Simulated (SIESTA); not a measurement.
System: FeS₂, space group Pa-3 (No. 205).

Structure:
```
Fe S
1.0
     5.41780    0.00000    0.00000
     0.00000    5.41780    0.00000
     0.00000    0.00000    5.41780
Fe S
4 8
Direct
  0.00000 0.50000 0.50000
  0.50000 0.50000 0.00000
  0.50000 0.00000 0.50000
  0.00000 0.00000 0.00000
  0.38482 0.11518 0.88482
  0.11518 0.88482 0.38482
  0.88482 0.38482 0.11518
  0.61518 0.61518 0.61518
  0.61518 0.88482 0.11518
  0.88482 0.11518 0.61518
  0.11518 0.61518 0.88482
  0.38482 0.38482 0.38482
```

Computed with SIESTA 5.4.2: DFT in numerical atomic orbitals with pseudopotentials, collinear spins; energies at scaled volumes of the given cell, shape and fractions fixed, counted from the fit's minimum, third-order Birch-Murnaghan fit. Level: LDA, collinear spin.

```
         setting                                                                     value
          k mesh                                                                     4×4×4
     occupations                                                               Fermi–Dirac
  smearing width                                                                   0.05 eV
      potentials  PseudoDojo 0.4 standard, converted to PSML, two zetas on semicore shells
program settings                                             basis DZP, mesh cutoff 800 Ry
```

Predict the energy and pressure against volume. The volume takes the values 12.46, 12.72, 12.99, 13.25, 13.52, 13.78, 14.05 Å³/atom.

A third-order Birch–Murnaghan fit gives V0 = 12.50 Å³/atom, B0 = 194 GPa and B′ = 4.7. The energy rises from 0.09 meV/atom at volume 12.46 Å³/atom to 93.06 meV/atom at 14.05 Å³/atom. The pressure falls from 0.67 GPa at volume 12.46 Å³/atom to −17.25 GPa at 14.05 Å³/atom, and changes sign near 12.50 Å³/atom.

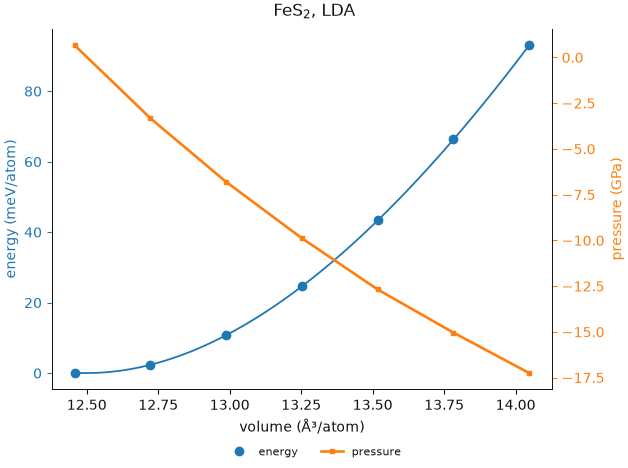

Caveats: the fit and the printed pressures may not fully agree, or the minimum may lie near the end of the range; mulliken charges mean little with such far-reaching orbitals; short basis over semicore shells; the atomic fractions, and in a volume scan the shape, are frozen while scaling, which makes layered, chain and framework solids too stiff.

Run time: the LDA equation of state behind this (12 atoms in its input) took 40 min of wall time on one thread of Intel Xeon 6975P-C (Granite Rapids). The host was shared with other jobs.
